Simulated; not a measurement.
ZrO2

The calculation's input:

```
crystal:
  lattice:
    - [2.535, -2.535, 0.0]
    - [2.535, 0.0, -2.535]
    - [5.2143375673, 5.2143375673, 5.2143375673]
  atoms:
    - { symbol: Zr, position: [0.6666666667, 0.6666666667, 0.1620693883] }
    - { symbol: Zr, position: [0.0, 0.0, 0.8102821203] }
    - { symbol: Zr, position: [0.3333333333, 0.3333333333, 0.4861757543] }
    - { symbol: O, position: [0.6666666667, 0.6666666667, 0.4051491628] }
    - { symbol: O, position: [1.0, 0.0, 0.0810427968] }
    - { symbol: O, position: [0.3333333333, 0.3333333333, 0.7292555288] }
    - { symbol: O, position: [0.6666666667, 0.6666666667, 0.8913087118] }
    - { symbol: O, position: [1.0, 1.0, 0.5672023458] }
    - { symbol: O, position: [0.3333333333, 0.3333333333, 0.2430959798] }
basis:
  ecutwfc: 420
kpoints:
  mp_grid: { grid: [7, 7, 3] }
hamiltonian:
  xc: pbe
scf:
  occupations: { method: gaussian, width: 0.05 }
output:
  forces: true
  stress: true
  eigenvalues: true
  write_density: true
  write_potential: true
  elf: true
  volumetric_format: npy
```

Launched as:

```sh
dft run input.yaml --threads 2 --pin off --max-ram 5120MiB --backend cpu --events-out ev --progress --plain --runs-dir out
```

Below, planes, directions and counts refer to the conventional cell (a = 3.59 Å, b = 3.59 Å, c = 9.03 Å, α = 90.00°, β = 90.00°, γ = 120.00°).

Space group P-3m1; not relaxed (largest force 0.8 eV/Å).

Method: DFT PBE, scalar-relativistic, plane waves, PAW.

Question: Predict the valence pseudo-density and electron localisation function between the atoms.

Answer: Zr–O (2.20 Å): ρ at the midpoint is about 0.54 e/Å³; the ELF peaks at about 0.85 in the valence shell of O, 0.6 Å from its nucleus, and drops to about 0.20 between the two atoms: no shared electron pair shows on this line.

Question: Metal or insulator at this level of theory?

Answer: It is gapped, with a Kohn–Sham gap of 3.4 eV at the computed k-points (the band edges may lie off the mesh, which would make the gap smaller).

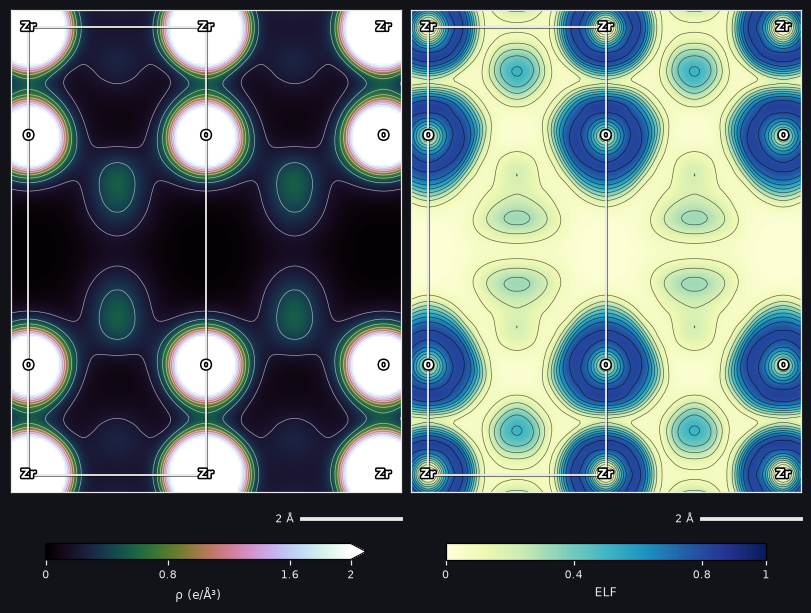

Computed valence pseudo-density and electron localisation function on the (100) plane of the conventional cell, in this order. 

Timing: the PBE single point behind this (9 atoms in its input) took 4 s on 2 threads of Arm Neoverse V1, with a peak memory of 0.4 GiB. The host was shared, and the program was a development build.
